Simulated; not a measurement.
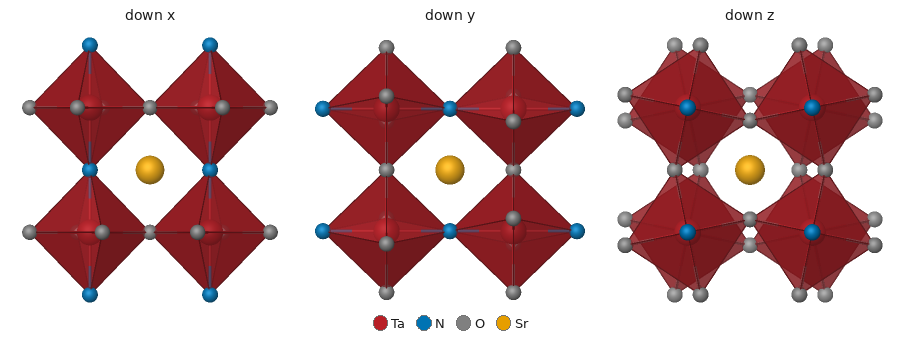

Blocks of 2 × 2 × 2 octahedra, seen down the three pseudocubic axes x, y and z (centre-to-centre directions).

SrTaNO2. Coordinates: coordinates from a relaxation with DFT PBEsol, scalar-relativistic, plane waves, PAW.

Question: Which atoms centre the octahedra, which link them, and which fill the cavities?

Answer: Ta at the centres, N and O at the shared corners, Sr in the cavities: a perovskite-type framework of corner-sharing octahedra.

Question: How are the octahedra tilted about each axis, and what is the Glazer symbol?

Answer: About x: no tilt; about y: no tilt; about z: out of phase, 11.7°. Glazer symbol a⁰a⁰c⁻ (angles are the components of the best-fitting rigid rotation, averaged over the octahedra).

Question: What are the centre–corner–centre angles?

Answer: Along x: 156.5°; along y: 156.5°; along z: 180.0°.

Question: Which space group does the whole structure have?

Answer: I4/mcm (No. 140).

Time and hardware: the PBEsol cell relaxation behind this (10 atoms in its input) took 89 s of wall time on 2 threads of Arm Neoverse V2, with a peak memory of 0.61 GiB. The host was shared, and the program was a development build.
